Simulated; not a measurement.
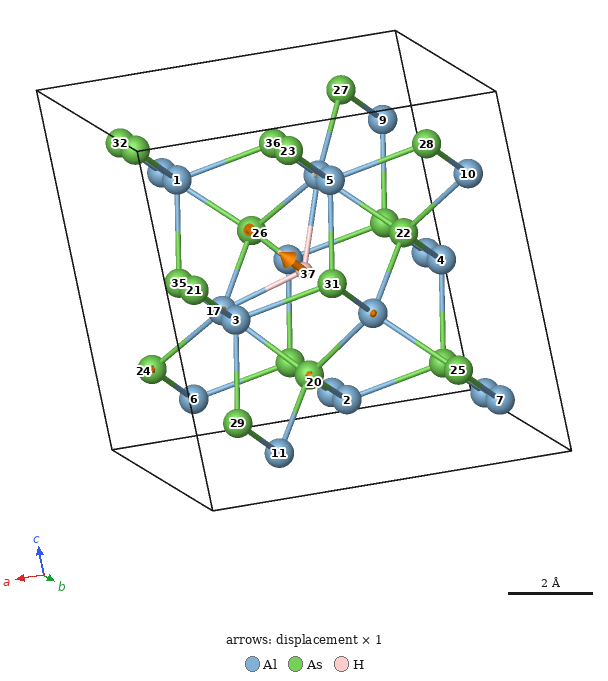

This is a relaxation of a defect cell of composition Al18As18H. The starting structure is drawn; orange arrows show the displacements, at their true length.

The picture is a ball-and-stick view of the cell of the calculation (origin shifted), seen from a free direction.

Case: H interstitial, charge +0, atoms relaxed at the host's cell.

The calculation used DFT PBE, scalar-relativistic, plane waves, PAW. (plane-wave cutoff 420 eV; k-point mesh 2 × 2 × 2; occupations gaussian; smearing width 0.01 eV; mesh shifted by (0.5, 0.5, 0.5); collinear spin; atoms relaxed in a fixed cell; force threshold 0.025 eV/Å; at most 45 steps)

**Atoms of which element are displaced furthest, and by how much?**

Hydrogen: up to 0.88 Å, against 0.30 Å for arsenic.

**Describe the change and its energy.**

The atom that moves furthest is the H atom (0.88 Å along [1 0 1]). Largest moves by element: H 0.88 Å, As 0.30 Å, Al 0.12 Å. The lattice vectors keep their values. Among the contacts that change: Al–H 2.317 → 2.073 Å, Al–H 2.185 → 1.972 Å, As–H 2.078 → 2.285 Å, Al–As 2.344 → 2.511 Å. Among the angles between lasting bonds that change: Al–As–Al 113.8° → 99.4°, Al–As–Al 103.7° → 115.0°, As–Al–As 114.8° → 104.7°. Over 7 accepted moves (8 points after the start) the energy falls by 0.551 eV per cell of the calculation. Largest force component: 1.4 eV/Å at the start, 0.013 eV/Å at the end. 1 step only repeated the SCF at the same geometry.

The PBE relaxation behind this (37 atoms in its input) needed 10 min of wall time on 4 threads of Arm Neoverse V2, with a peak memory of 3.5 GiB. Command: `dft run input.yaml --threads 4 --pin off --max-ram 10240MiB --backend cpu --events-out ev --progress --plain --runs-dir out`. The machine was shared, so the time is rough. The program was a development build.
